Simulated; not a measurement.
# Run report: Nb4As8H, geometry relaxation (part 2 of 3)

The same run, continued: Nb4As8H (slab, 13 atoms in the cell); DFT PBEsol, scalar-relativistic, plane waves, PAW, no spin polarisation; cutoff 420 eV, 9×6×1 k-mesh, Gaussian smearing of 0.1 eV. The structure derives from an entry of the Crystallography Open Database. The input holds or restrains some coordinates. It belongs to a series of runs on one base structure; here: H put at a top As site.

Geometry of the input (Å; fractional positions):
```
3.3614  0.0000  0.0000
-1.6807  4.6666  0.0000
0.0000  0.0000  30.6760
As 0.3339  0.6679  0.2771
As 0.0747  0.1494  0.2896
Nb 0.4855  0.9710  0.3505
As 0.7696  0.5392  0.3698
As 0.0476  0.0953  0.4176
Nb 0.3317  0.6634  0.4369
As 0.7391  0.4786  0.4970
As 0.4769  0.9534  0.5112
Nb 0.8993  0.7976  0.5742
As 0.1752  0.3497  0.5763
As 0.3470  0.6927  0.6488
Nb 0.6203  0.2403  0.6367
H  0.3470  0.6927  0.6977
```

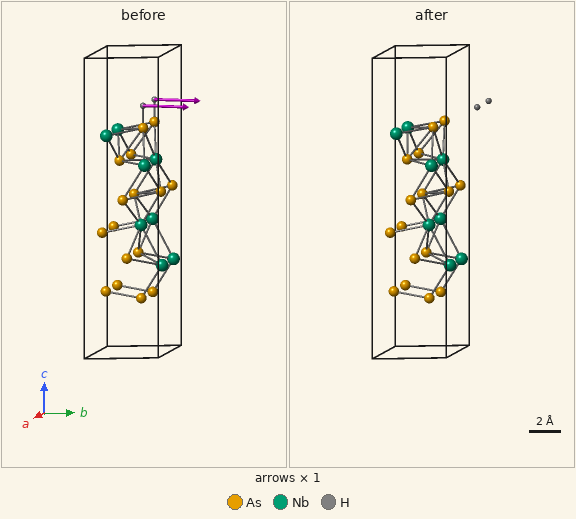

*Before (left) and after (right) the restrained relaxation, at one scale (ball-and-stick view of the 2 × 1 repeat of the cell, with the vacuum cut short, seen slightly off an axis). The pink arrows give the displacements, at true length.*

H13 moves most: 3.15 Å. Largest moves by element: H 3.15 Å, Nb 0.20 Å, As 0.15 Å. The cell stays as it was. Distances before and after: As11–H13 1.500 → 3.332 Å, Nb12–H13 3.167 → 1.778 Å, As10–As11 2.740 → 2.827 Å, As7–Nb9 2.798 → 2.731 Å. New near contacts form: Nb12–H13 (3.17 → 1.78 Å). Near contacts open: As11–H13 (1.50 → 3.33 Å). Among the angles that change: Nb9–As11–Nb12 73.6° → 79.1°, Nb9–As10–Nb12 79.5° → 84.8°, Nb9–As10–Nb12 79.5° → 84.8°. The energy falls by 1.131 eV per cell of the calculation in 20 geometry steps. Largest force component left free by the constraints: 1.3 eV/Å at the start, 0.0064 eV/Å at the end. (Atoms are counted from 1 in the order of the input.)

```
WARN: The input density's exchange-correlation potential varies sharply where the density is thin. Do not read a vacuum level from v_tot or v_xc, or from such a field of the output density. On a cell that repeats whose density bears no net charge and no dipole along the vacuum's axis use v_es (v_loc + v_h of the components); under efield.dipole_correction with no amplitude use v_es + v_field, which holds any external_charges[].barrier, or the levels of the report's work_function block, which leave it out; under a non-zero efield.amplitude the vacuum is tilted and has no level; on a cell that repeats and bears such a dipole with no correction it is tilted too, and efield.dipole_correction with no amplitude gives each side of its ramp a level where efield: is served; in a cell that repeats whose density bears a net charge (total_charge, or a fill off its count) it is curved and has none; of a slab under crystal.periodic whose density bears no net charge use v_es, which has a level on each side, short of where the two are joined; of another it falls or rises all the way out and has none; of a slab beside external_charges read slab_vacuum_level instead, which it has where they leave it neutral. The grid or the basis barely resolves most such structure, and the values can differ between equally converged runs; as a rule a tighter scf.convergence.dr2_threshold does not remove it. Where the density itself ripples (under the LDA too) a higher basis.ecutwfc lessens it. The files hold the spikes' plane waves up to the density's cutoff. Files: v_tot and the like, and their columns of v_z.tsv (output.write_potential); v_xc and the like, and their columns of v_comp_z.tsv (output.write_potential_components); where files of the output density stand in their place, no point of their own thin density is over the threshold below, and this is of outcome.potential() and, of a run that writes arrays (npy), the arrays of these names. Measured: with its Gaussian average of σ = 0.25 Å subtracted twice, the exchange-correlation potential is over 0.1 eV at 6 of the grid points where the equally averaged density (valence and model cores) is under 1e-3 e/Å³, and 0.124 eV at the most among them, at an averaged density of 1.1e-7 e/Å³. See output.write_potential in the manual, Limitations
SCF converged after 6 iterations
Free energy (F): -56505.342679 eV
Harris-Foulkes:  -56505.342679 eV  (|F-HF|=3.09e-8)
Internal energy: -56505.313680 eV  (E = F + TS)
E sigma→0 (E₀):  -56505.328179 eV
Entropy (-TS):   -0.028999 eV (-2.231 meV/atom)
Fermi energy:    3.424478 eV
Dipole field:    D = -0.012884 V/Å  (p = -0.034260 e·Å, saw-weighted, corrected)
Work function:   Φ+ = 5.8488 eV   Φ− = 5.4536 eV
Levels:          The Fermi level and band energies are counted from a zero that moves with the ramp; work functions are not
--- Per-component energies (eV) ---
  E_band       = -3709.859319
  E_kinetic    = 2421.728891
  E_local      = -295347.393694  (includes V_loc(G=0)·N_el)
  E_nonlocal   = -4857.714966
  E_hartree    = 147081.870458
  E_xc         = -1339.650913
  E_vxc        = -1500.037285  (∫ρ·V_xc dr)
  E_paw        = -26416.786288  (= ΣΔE_a)
  E_vpaw       = 1411.269558  (= ΣTr[D̂ρ^β])
  E_aug_tail   = -0.001032  (compensation charges beyond the density's cutoff)
  E_efield     = 0.000221  (sawtooth field / dipole correction)
  E_vefield    = -1.458708  (∫n·V_field dr)
  E_ewald      = 121944.147378
  E_core_change = 8.486265  (= ΣΔE_core)
  E_smearing   = -0.028999  (= −TS)
  E_closure    = -0.000000  (closes the sum)
  Σ components = -56505.342679   (vs F -56505.342679, Δ=0.00e0)
--- Forces (eV/Å), atoms counted from 1 ---
  atom   1  As     0.00346007     1.31533783    -0.66778500
  atom   2  As     0.00817943    -1.13236013     0.58268499
  atom   3  Nb    -0.00191530    -0.00784508     0.02571300
  atom   4  As    -0.01157719    -0.22949513    -0.16342889
  atom   5  As     0.01001029     0.12760751     0.01752734
  atom   6  Nb    -0.00856460    -0.07620153     0.19748939
  atom   7  As     0.00025641     0.00326820     0.00106760
  atom   8  As     0.00154020    -0.00531570     0.00095468
  atom   9  Nb    -0.00148534     0.00417532     0.00375379
  atom  10  As     0.00087879     0.00080920     0.00642474
  atom  11  As    -0.00033178    -0.00149391    -0.00455291
  atom  12  Nb    -0.00120175     0.00145471    -0.00070515
  atom  13  H      0.00075212     0.00002320     0.00086372
  max |Σ_I F_I| component: 3.55e-5 eV/Å
--- Band table (eV; the first three rows and the last of 28) ---
  k-point 0: bands = ["-51.5692", "-51.2752", "-51.1934", "-51.1209", "-32.3349", "-32.3048", "-32.2790", "-32.2482", "-32.2362", "-32.2277", "-32.2132", "-32.1848", "-32.1562", "-32.1392", "-32.1204", "-32.1157", "-32.1091", "-32.0803", "-32.0736", "-32.0414", "-32.0198", "-31.9739", "-31.9649", "-31.9035", "-31.8929", "-31.8737", "-31.8732", "-31.8688", "-31.8674", "-31.8436", "-31.8334", "-31.8281", "-31.8205", "-31.8019", "-31.7899", "-31.7827", "-31.7765", "-31.7606", "-31.7570", "-31.7431", "-31.7260", "-31.7237", "-31.7176", "-31.7086", "-27.7728", "-27.6847", "-27.6012", "-27.5405", "-27.4590", "-27.3790", "-27.3129", "-27.2795", "-27.2712", "-27.2661", "-27.1889", "-27.1533", "-10.5489", "-9.6976", "-8.9607", "-8.5077", "-7.2406", "-6.4781", "-5.2688", "-4.3669", "-2.4537", "-1.7884", "-1.5712", "-1.1073", "-0.7395", "-0.4809", "0.2650", "0.4999", "0.6419", "1.0743", "1.2839", "1.4620", "1.5326", "1.8421", "1.8634", "2.1304", "2.2987", "2.4031", "2.7492", "2.8109", "2.9360", "3.3361", "3.3871", "4.2129", "4.8035", "4.9045", "5.1947", "5.4717", "5.7949", "5.8075", "5.9769", "6.3637", "6.5376", "6.7635", "7.2062", "7.2476", "7.3265", "7.8658", "8.0992", "8.3631"]
  k-point 1: bands = ["-51.5690", "-51.2751", "-51.1934", "-51.1209", "-32.3372", "-32.3101", "-32.2781", "-32.2428", "-32.2332", "-32.2277", "-32.2152", "-32.1841", "-32.1561", "-32.1393", "-32.1211", "-32.1157", "-32.1096", "-32.0800", "-32.0736", "-32.0426", "-32.0218", "-31.9742", "-31.9649", "-31.9035", "-31.8921", "-31.8732", "-31.8729", "-31.8695", "-31.8646", "-31.8420", "-31.8332", "-31.8281", "-31.8229", "-31.8017", "-31.7905", "-31.7822", "-31.7762", "-31.7608", "-31.7569", "-31.7429", "-31.7259", "-31.7236", "-31.7182", "-31.7081", "-27.7761", "-27.6891", "-27.6025", "-27.5405", "-27.4628", "-27.3775", "-27.3136", "-27.2804", "-27.2681", "-27.2664", "-27.1891", "-27.1538", "-10.3637", "-9.5124", "-8.8106", "-8.3725", "-7.2084", "-6.6502", "-6.0295", "-5.2435", "-2.2416", "-1.6153", "-1.4464", "-0.8393", "-0.4913", "0.1167", "0.3110", "0.5508", "0.6954", "1.1515", "1.1999", "1.5050", "1.5807", "1.8337", "1.9308", "2.0354", "2.2910", "2.4399", "2.6537", "2.8108", "2.8918", "3.2726", "3.3816", "4.2703", "4.7000", "4.7117", "5.2187", "5.3193", "5.4867", "5.9940", "6.0565", "6.2665", "6.5266", "6.6502", "7.1356", "7.4086", "7.4476", "7.8754", "8.0193", "8.0829"]
  k-point 2: bands = ["-51.5686", "-51.2750", "-51.1934", "-51.1208", "-32.3414", "-32.3188", "-32.2762", "-32.2344", "-32.2276", "-32.2272", "-32.2194", "-32.1824", "-32.1560", "-32.1398", "-32.1226", "-32.1157", "-32.1104", "-32.0793", "-32.0737", "-32.0451", "-32.0257", "-31.9748", "-31.9650", "-31.9034", "-31.8903", "-31.8724", "-31.8722", "-31.8708", "-31.8587", "-31.8388", "-31.8327", "-31.8288", "-31.8277", "-31.8015", "-31.7919", "-31.7812", "-31.7757", "-31.7611", "-31.7568", "-31.7426", "-31.7257", "-31.7237", "-31.7189", "-31.7076", "-27.7824", "-27.6978", "-27.6052", "-27.5405", "-27.4702", "-27.3745", "-27.3149", "-27.2822", "-27.2673", "-27.2618", "-27.1896", "-27.1547", "-9.8285", "-8.9784", "-8.4653", "-8.0215", "-7.6634", "-7.1475", "-6.7653", "-6.4520", "-2.5490", "-1.8664", "-1.4290", "-0.4811", "-0.0903", "0.3583", "0.5133", "0.8131", "1.3186", "1.4002", "1.5310", "1.6561", "1.6572", "1.9416", "1.9524", "2.0820", "2.3494", "2.6115", "2.6600", "2.7327", "3.1044", "3.4492", "3.5516", "4.2808", "4.4475", "4.4499", "4.6807", "5.1837", "5.7399", "5.8736", "5.9404", "6.1468", "6.5054", "6.6217", "6.8409", "7.2034", "7.2499", "7.6996", "7.8249", "7.9506"]
  k-point 27: bands = ["-51.5535", "-51.2594", "-51.1780", "-51.1054", "-32.3361", "-32.3105", "-32.2771", "-32.2466", "-32.2342", "-32.2225", "-32.2111", "-32.1832", "-32.1596", "-32.1363", "-32.1206", "-32.1196", "-32.1081", "-32.0842", "-32.0653", "-32.0384", "-32.0240", "-31.9689", "-31.9681", "-31.9030", "-31.8912", "-31.8772", "-31.8747", "-31.8647", "-31.8607", "-31.8438", "-31.8365", "-31.8201", "-31.8189", "-31.8056", "-31.7920", "-31.7810", "-31.7752", "-31.7640", "-31.7478", "-31.7464", "-31.7302", "-31.7202", "-31.7175", "-31.7059", "-27.8312", "-27.7440", "-27.6513", "-27.5504", "-27.4904", "-27.4880", "-27.4327", "-27.3816", "-27.3504", "-27.2510", "-27.2348", "-27.1554", "-8.6240", "-7.9225", "-7.8849", "-7.5725", "-6.4043", "-6.2837", "-6.0120", "-5.0701", "-2.6353", "-2.3384", "-1.8337", "-1.5472", "-1.1975", "-0.8708", "-0.5470", "0.0180", "0.0632", "0.2628", "0.4882", "0.7527", "0.8577", "0.9833", "1.1049", "1.3149", "1.4496", "1.5529", "1.9789", "2.1661", "2.7507", "3.0023", "3.0706", "3.7751", "4.6391", "4.8360", "5.0484", "5.3736", "5.4535", "5.6416", "6.0128", "6.3742", "6.5544", "6.7282", "6.9016", "7.0720", "7.2477", "7.5449", "7.7783", "8.1170"]
--- Relaxed structure (21 steps of the walk, 21 accepted, 0 SCFs on fresh bases) ---
  F+E_penalty+E_count = -56505.34267878 eV   max|allowed force component| = 6.425e-3 eV/Å
  atoms:
    - { symbol: As, position: [0.33393466659999993, 0.6678693331999999, 0.2770892641] }
    - { symbol: As, position: [0.07467529899999999, 0.1493505979, 0.2895837578] }
    - { symbol: Nb, position: [0.48550687439999995, 0.9710137486999999, 0.3505418126] }
    - { symbol: As, position: [0.7695803228, 0.5391606455999999, 0.369838955] }
    - { symbol: As, position: [0.0476396083, 0.0952792166, 0.4176250932] }
    - { symbol: Nb, position: [0.3317130568, 0.6634261135, 0.43692223569999994] }
    - { symbol: As, position: [0.7402316945759, 0.4813016175014326, 0.49749156811982465] }
    - { symbol: As, position: [0.47673492888461333, 0.9541323311416418, 0.5112452840725814] }
    - { symbol: Nb, position: [0.8920295260582362, 0.7832867598739988, 0.5737416920591132] }
    - { symbol: As, position: [0.17207245897153106, 0.3435829540639556, 0.5789730485370228] }
    - { symbol: As, position: [0.3601307689103366, 0.7220668779278171, 0.6509236103177227] }
    - { symbol: Nb, position: [0.6343257740753115, 0.2686578464555145, 0.6414219964806163] }
    - { symbol: H, position: [0.6829031879264024, 1.367429213487175, 0.6973998687584059] }
```

## Trajectory as extended XYZ (Å, eV, eV/Å), 21 frames, from step=1 to step=21
```
13
Lattice="3.3614 0.0000 0.0000 -1.6807 4.6666 0.0000 0.0000 0.0000 30.6760" Properties=species:S:1:pos:R:3:forces:R:3 step=1 energy=-56504.21143
As    0.0000    3.1167    8.5000    0.0071   1.3337  -0.6533
As    0.0000    0.6970    8.8833    0.0047  -1.1531   0.5936
Nb    0.0000    4.5313   10.7532    0.0004  -0.0093  -0.0044
As    1.6807    2.5160   11.3452   -0.0157  -0.2198  -0.1576
As    0.0000    0.4446   12.8111    0.0137   0.1196   0.0414
Nb    0.0000    3.0959   13.4030   -0.0060  -0.1087   0.1227
As    1.6799    2.2335   15.2453   -0.0050   0.0566   0.0040
As    0.0007    4.4489   15.6824   -0.0017  -0.1766   0.0871
Nb    1.6823    3.7223   17.6146    0.0076   0.1909  -0.3234
As    0.0012    1.6320   17.6779   -0.0059  -0.4287  -0.2915
As    0.0020    3.2327   19.9012   -0.0027  -0.6722   0.0127
Nb    1.6811    1.1212   19.5308    0.0046   0.7220  -0.7155
H     0.0020    3.2327   21.4012   -0.0011   0.3454   1.2843
13
Lattice="3.3614 0.0000 0.0000 -1.6807 4.6666 0.0000 0.0000 0.0000 30.6760" Properties=species:S:1:pos:R:3:forces:R:3 step=2 energy=-56504.41147
As    0.0000    3.1167    8.5000    0.0073   1.3406  -0.6584
As    0.0000    0.6970    8.8833    0.0029  -1.1598   0.5922
Nb    0.0000    4.5313   10.7532    0.0014  -0.0262  -0.0042
As    1.6807    2.5160   11.3452   -0.0159  -0.2089  -0.1533
As    0.0000    0.4446   12.8111    0.0143   0.1094   0.0519
Nb    0.0000    3.0959   13.4030   -0.0085  -0.1247  -0.0537
As    1.6792    2.2231   15.2357    0.0024   0.0620  -0.0986
As    0.0006    4.4290   15.6786    0.0012  -0.1589  -0.1125
Nb    1.6830    3.7184   17.5814   -0.0051  -0.0478  -0.1316
As    0.0009    1.6102   17.5910    0.0019   0.4056   0.0102
As    0.0016    3.1900   20.0320   -0.0029  -0.3059  -0.3909
Nb    1.6815    1.1570   19.4136   -0.0005  -0.1417   0.6469
H     0.0015    3.3251   21.5727    0.0017   0.2562   0.3014
13
Lattice="3.3614 0.0000 0.0000 -1.6807 4.6666 0.0000 0.0000 0.0000 30.6760" Properties=species:S:1:pos:R:3:forces:R:3 step=3 energy=-56504.49348
As    0.0000    3.1167    8.5000    0.0076   1.3393  -0.6613
As    0.0000    0.6970    8.8833    0.0037  -1.1603   0.5978
Nb    0.0000    4.5313   10.7532   -0.0008  -0.0188  -0.0013
As    1.6807    2.5160   11.3452   -0.0153  -0.2103  -0.1588
As    0.0000    0.4446   12.8111    0.0148   0.1099   0.0423
Nb    0.0000    3.0959   13.4030   -0.0088  -0.1561   0.0433
As    1.6791    2.2213   15.2427    0.0017   0.0333  -0.0190
As    0.0003    4.4231   15.6794   -0.0003  -0.0155   0.0520
Nb    1.6824    3.7336   17.5956   -0.0045  -0.0448  -0.0073
As    0.0005    1.6341   17.6606    0.0040   0.1755   0.1335
As    0.0008    3.1726   20.1025   -0.0031  -0.1417  -0.0688
Nb    1.6810    1.1512   19.5109   -0.0004  -0.0722   0.0805
H     0.0022    3.5063   21.6419    0.0014   0.1622  -0.0336
13
Lattice="3.3614 0.0000 0.0000 -1.6807 4.6666 0.0000 0.0000 0.0000 30.6760" Properties=species:S:1:pos:R:3:forces:R:3 step=4 energy=-56504.53364
As    0.0000    3.1167    8.5000    0.0080   1.3412  -0.6630
As    0.0000    0.6970    8.8833    0.0026  -1.1606   0.6008
Nb    0.0000    4.5313   10.7532    0.0002  -0.0213   0.0008
As    1.6807    2.5160   11.3452   -0.0149  -0.2103  -0.1556
As    0.0000    0.4446   12.8111    0.0150   0.1109   0.0456
Nb    0.0000    3.0959   13.4030   -0.0105  -0.1375   0.1538
As    1.6791    2.2228   15.2490   -0.0006   0.0377  -0.0085
As   -0.0002    4.4233   15.6931   -0.0008  -0.0246   0.0161
Nb    1.6816    3.7321   17.6105   -0.0009  -0.0556   0.0720
As    0.0003    1.6383   17.6910    0.0040   0.0469   0.0672
As   -0.0002    3.1381   20.1108    0.0015   0.0243   0.0143
Nb    1.6805    1.1209   19.5366   -0.0007  -0.0631   0.0537
H     0.0035    3.6983   21.6079   -0.0029   0.1120  -0.1972
13
Lattice="3.3614 0.0000 0.0000 -1.6807 4.6666 0.0000 0.0000 0.0000 30.6760" Properties=species:S:1:pos:R:3:forces:R:3 step=5 energy=-56504.58331
As    0.0000    3.1167    8.5000    0.0073   1.3419  -0.6622
As    0.0000    0.6970    8.8833    0.0037  -1.1599   0.6036
Nb    0.0000    4.5313   10.7532   -0.0009  -0.0269   0.0012
As    1.6807    2.5160   11.3452   -0.0125  -0.2090  -0.1513
As    0.0000    0.4446   12.8111    0.0144   0.1100   0.0450
Nb    0.0000    3.0959   13.4030   -0.0106  -0.1281   0.2408
As    1.6792    2.2201   15.2527   -0.0036   0.0581  -0.0146
As    0.0000    4.4188   15.7059    0.0000  -0.0561   0.0021
Nb    1.6820    3.7162   17.6283    0.0025  -0.0469   0.0795
As    0.0014    1.6267   17.7062    0.0071  -0.0250  -0.0112
As    0.0007    3.1235   20.0876   -0.0036   0.0382  -0.0786
Nb    1.6814    1.0968   19.5478    0.0014  -0.0997   0.1466
H    -0.0004    3.8709   21.5169   -0.0052   0.2037  -0.2008
13
Lattice="3.3614 0.0000 0.0000 -1.6807 4.6666 0.0000 0.0000 0.0000 30.6760" Properties=species:S:1:pos:R:3:forces:R:3 step=6 energy=-56504.66301
As    0.0000    3.1167    8.5000    0.0061   1.3406  -0.6612
As    0.0000    0.6970    8.8833    0.0061  -1.1585   0.6067
Nb    0.0000    4.5313   10.7532   -0.0028  -0.0301   0.0011
As    1.6807    2.5160   11.3452   -0.0106  -0.2087  -0.1476
As    0.0000    0.4446   12.8111    0.0137   0.1072   0.0412
Nb    0.0000    3.0959   13.4030   -0.0102  -0.1281   0.2926
As    1.6790    2.2152   15.2539   -0.0026   0.0620  -0.0151
As    0.0003    4.4110   15.7154    0.0009  -0.0642   0.0015
Nb    1.6829    3.6937   17.6421    0.0043  -0.0503   0.0743
As    0.0028    1.6047   17.7140    0.0061  -0.0273  -0.0180
As    0.0010    3.1128   20.0631   -0.0070   0.0109  -0.2971
Nb    1.6823    1.0732   19.5594   -0.0026  -0.2334   0.2865
H    -0.0049    4.0332   21.4081   -0.0015   0.3799  -0.1649
```

Run time: the PBEsol relaxation behind this (13 atoms in its input) took 5.3 min on 4 threads of AMD EPYC 9R45 (Zen 5), with a peak memory of 2.1 GiB. Launch command: `dft run input.yaml --threads 4 --pin off --max-ram 10240MiB --backend cpu --events-out ev --progress --plain --runs-dir out`. The host was shared with other jobs. The program was a development build.
